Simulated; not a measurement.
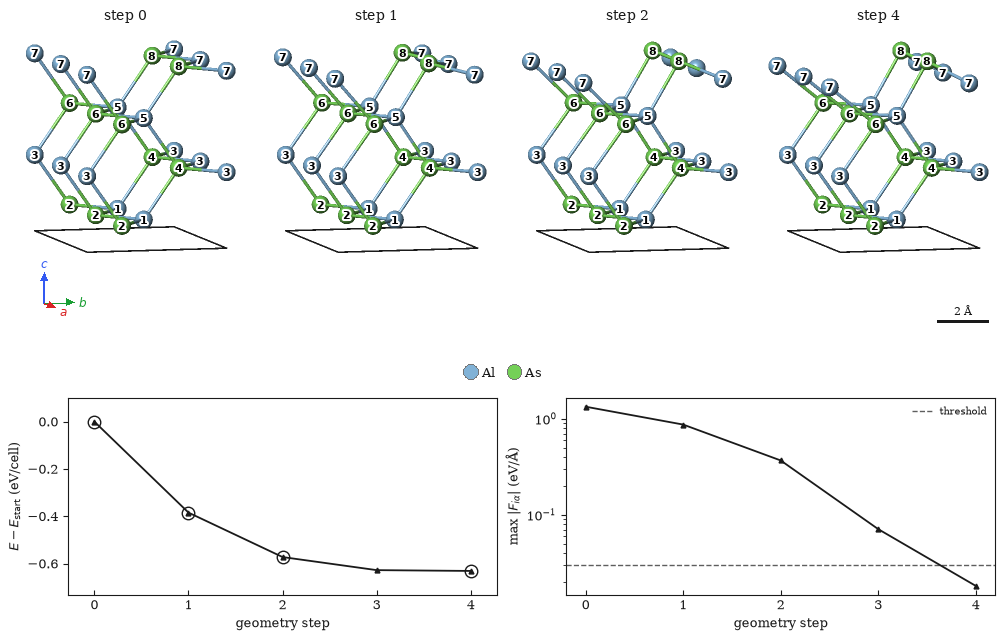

Frames of a constrained relaxation of a slab of composition AlAs (cut from the F-43m phase), marked on the history of the run. A ball-and-stick model of the 2 × 1 repeat of the cell, outlined in the plane, without the vacuum, seen slightly off an axis.

Case: clean slab, lower half held. The slab is the (1 1 0) face of AlAs. 4 atoms are held fixed.

Level of theory: DFT PBEsol, scalar-relativistic, plane waves, PAW. Set-up: plane-wave cutoff 420 eV; k-point mesh 7 × 5 × 1; occupations gaussian; smearing width 0.05 eV; no spin polarisation; dipole correction; atoms relaxed in a fixed cell; force threshold 0.03 eV/Å; at most 70 steps.

What happens along the run?

Answer. Al7 moves most: 0.64 Å at 41° to the normal (−c side). Largest moves by element: Al 0.64 Å, As 0.27 Å. The lattice vectors keep their values. Some distances before and after: As4–Al5 2.457 → 2.524 Å, As6–Al7 2.457 → 2.405 Å, Al7–As8 2.457 → 2.424 Å, Al3–As6 2.457 → 2.479 Å. Bond angles that change, for instance: Al5–As8–Al7 109.5° → 89.7°, Al3–As6–Al7 109.5° → 93.3°, As6–Al7–As8 109.5° → 123.7°. After 4 geometry steps the energy has fallen by 0.631 eV per cell of the calculation. The largest force component left free by the constraints goes from 1.3 to 0.018 eV/Å. From step 0 to 1: Al7 moves most (0.19 Å), energy −0.384 eV per cell of the calculation. From step 1 to 2: Al7 moves most (0.19 Å), energy −0.188 eV per cell of the calculation. From step 2 to 4: Al7 moves most (0.26 Å), energy −58.7 meV per cell of the calculation.

```json
{"step": "0", "E − E(0), meV/atom": "0.00", "largest force component, eV/Å": "1.3359"}
{"step": "1", "E − E(0), meV/atom": "-48.05", "largest force component, eV/Å": "0.8702"}
{"step": "2", "E − E(0), meV/atom": "-71.54", "largest force component, eV/Å": "0.3680"}
{"step": "3", "E − E(0), meV/atom": "-78.44", "largest force component, eV/Å": "0.0709"}
{"step": "4", "E − E(0), meV/atom": "-78.87", "largest force component, eV/Å": "0.0182"}
```

A run of the PBEsol relaxation behind this (8 atoms in its input) took 21 s (wall time) on 4 threads of Intel Xeon 6975P-C (Granite Rapids), with a peak memory of 0.99 GiB. The command was `dft run input.yaml --threads 4 --pin off --max-ram 10240MiB --backend cpu --events-out ev --progress --plain --runs-dir out`. The host was shared, so the time is rough. The program was a development build.
